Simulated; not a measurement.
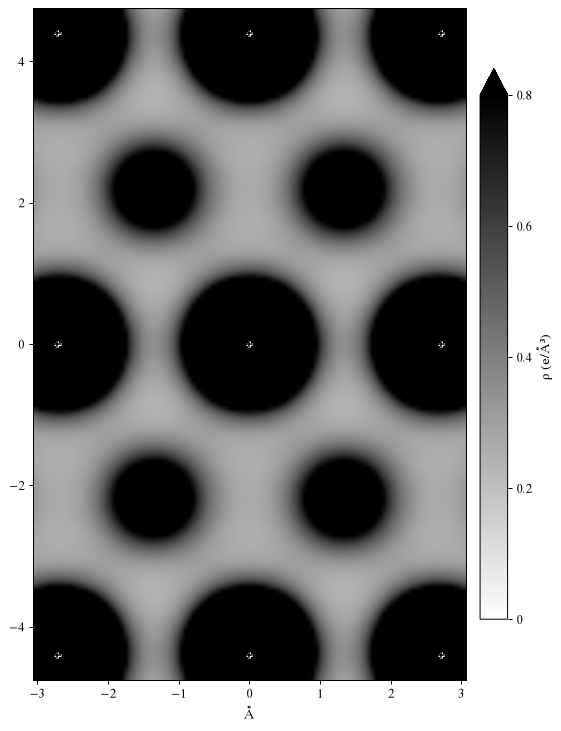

The valence pseudo-density on a plane through atoms (crosses mark nuclei in the plane).

Method: Kohn-Sham DFT of a periodic cell, r2SCAN, built-in PAW.

Candidates:
A. Rh, a = 2.71 Å, b = 2.71 Å, c = 4.40 Å, α = 90.00°, β = 90.00°, γ = 120.00°. Space group P6₃/mmc; a cell that goes back to a database of computed crystals (as listed there, or changed since), not necessarily the ambient phase; computed pressure about −5 GPa in this cell.
B. HPbNO₄, a = 6.31 Å, b = 3.91 Å, c = 8.17 Å, α = 89.99°, β = 111.35°, γ = 90.00°. Space group P2₁; a generated structure, not necessarily the stable one.

**Which candidate gave the map?**

Candidate A: Rh on the (100) plane of the conventional cell, which holds Rh. Rh–Rh (2.71 Å): ρ at the midpoint is about 0.35 e/Å³.

Wall-clock times: r2SCAN single point (2 atoms), 3.2 s on 2 threads of Arm Neoverse V2; r2SCAN cell relaxation (14 atoms), 3.1 min on 8 threads of Arm Neoverse V1. Each time covers all that its run computed. The hosts were shared, and the program was a development build.
